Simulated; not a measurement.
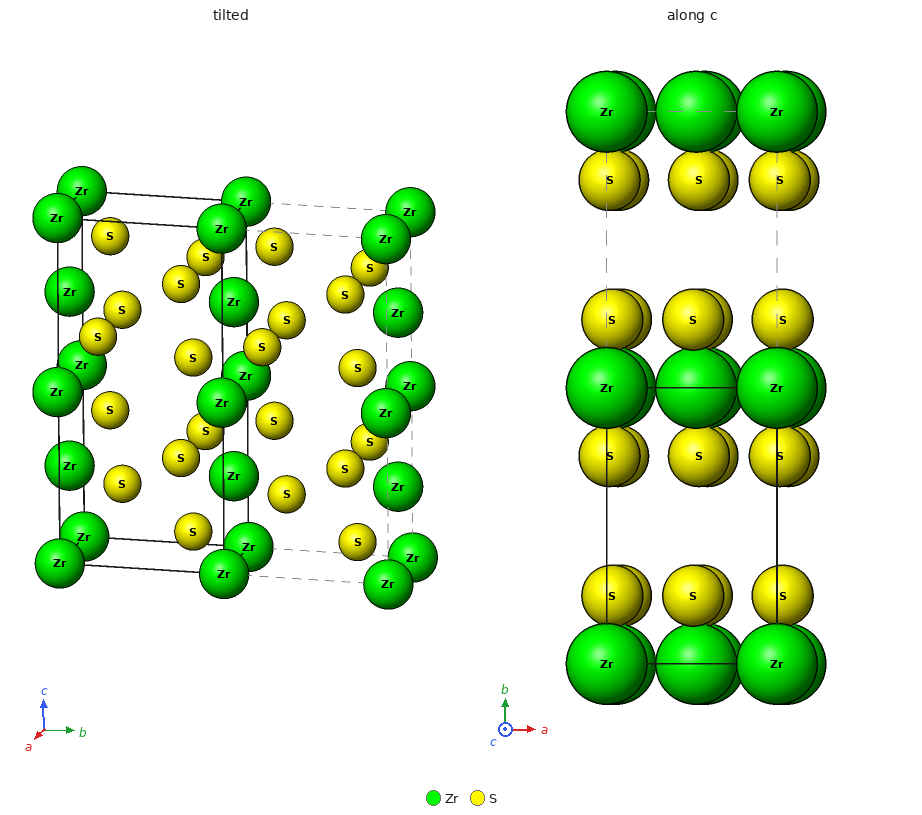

Crystal structure, spheres-only style, seen slightly off an axis and along the c axis. The drawing covers 1×2×1 cells, and the solid lines enclose one unit cell.

Write a short crystallographic description.

The material is ZrS2. The atoms as placed leave only P1. It is a distorted form of a primitive hexagonal structure, space group P-3m1 (No. 164) within 0.45 Å: cadmium iodide (CdI₂, 1T) type. With Z = 4, the cell contains 4 Zr, 8 S. The coordination shell of Zr holds six S in a distorted octahedral arrangement. Around each S lie three Zr in a trigonal pyramidal arrangement. Some metal-metal contacts may not be counted.

The initial geometry was a structure as deposited in the Crystallography Open Database. The cell was then strained or its atoms displaced on purpose. It went into a calculation with the program.

At this level of theory the run's own cell isn't at rest (forces up to 2.0 eV/Å), so its distances can differ from those at equilibrium, the more so the softer the solid.

Timing: a run of the PBEsol single point behind this (12 atoms in its input) needed 44 s (wall time) on 2 threads of Arm Neoverse V1, with a peak memory of 0.87 GiB. The host was shared, and the program was a development build.
